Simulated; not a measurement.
Structure data:

```
Zn Se
1.0
     5.63320    0.00000    0.00000
     0.00000    5.63320    0.00000
     0.00000    0.00000    5.63320
Zn Se
4 4
Direct
  0.00000 0.00000 0.00000
  0.00000 0.50000 0.50000
  0.50000 0.00000 0.50000
  0.50000 0.50000 0.00000
  0.25000 0.25000 0.75000
  0.25000 0.75000 0.25000
  0.75000 0.25000 0.25000
  0.75000 0.75000 0.75000
```

### Summarise the structure in words.

The material is ZnSe. The space group is F-43m (No. 216); the lattice is face-centred cubic. The arrangement is known as zinc blende (sphalerite type). The cell has 8 atoms, namely 4 Zn, 4 Se. Each Zn atom is coordinated by four Se in a tetrahedral arrangement at 2.44 Å. Around each Se lie four Zn in a tetrahedral arrangement at 2.44 Å. The bonds build a three-dimensional framework.

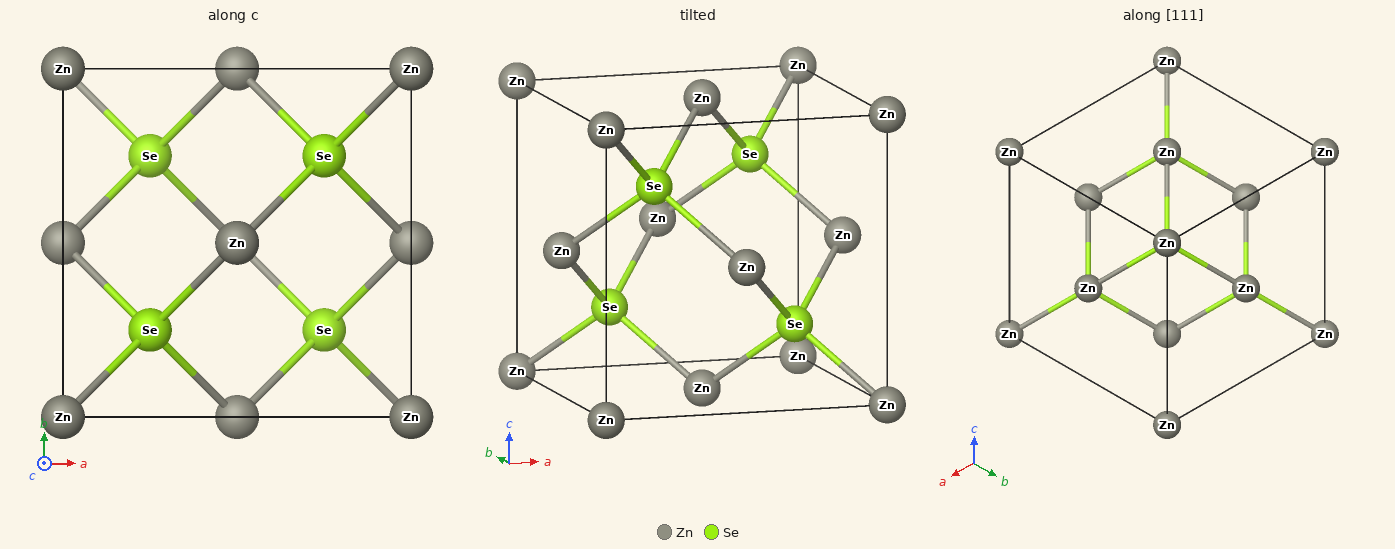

Shown here is a ball-and-stick view of the crystal, taken along the c axis, slightly off an axis and along [111]. Atoms at the boundary of the conventional unit cell (the box) are drawn once for each face, edge or corner they touch.

The initial geometry was a structure based on an entry of the Crystallography Open Database. Earlier steps of the study may have refined or changed the cell and positions. A calculation with the program used it as input.
